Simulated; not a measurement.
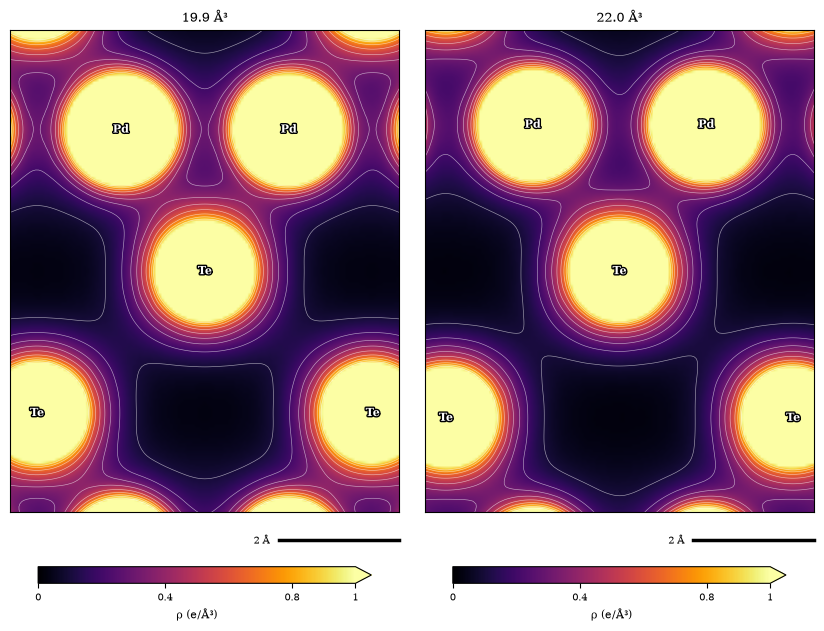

TePd. The valence pseudo-density of cells scaled evenly to different volumes (given per atom above each panel), on the (110) plane of each (indices in the axes of the cell below), at one length scale and on one colour scale.

The calculation used Kohn-Sham DFT of a periodic cell, LDA, built-in PAW.

The largest cell:

```
Te Pd
1.0
     4.20674    0.00000    0.00000
    -2.10337    3.64314    0.00000
     0.00000    0.00000    5.74654
Te Pd
2 2
Direct
  0.66667 0.33333 0.75000
  0.33333 0.66667 0.25000
  0.00000 0.00000 0.50000
  0.00000 0.00000 0.00000
```

| volume (Å³/atom) | Te–Pd contact in the plane (Å) | ρ at its midpoint (e/Å³) | pressure (GPa) | 
| --- | --- | --- | --- |
| 19.90 | 2.728 | 0.385 | 4.4 | 
| 21.17 | 2.785 | ? | ? | 
| 22.02 | 2.822 | 0.330 | −7.2 | 

> What values belong in the row with question marks?

Over the known rows ln ρ falls by 1.64 per Å of Te–Pd distance (the line through the two), which gives 0.351 e/Å³ at 2.785 Å; the calculation gives 0.351 e/Å³. For the pressure, a straight line in volume between the neighbouring rows gives −2.5 GPa; the calculation gives −3.4, lower because pressure rises ever faster on compression.

Run times: 3 timed runs behind this (LDA single point; inputs of 4 atoms) took 3 to 3.3 s of wall time each, on 2 threads of AMD EPYC 7R43 (Zen 3). Launch command: `dft run input.yaml --threads 2 --pin off --max-ram 5632MiB --backend cpu --events-out ev --progress --plain --runs-dir out`. The hosts were shared, and the program was a development build.
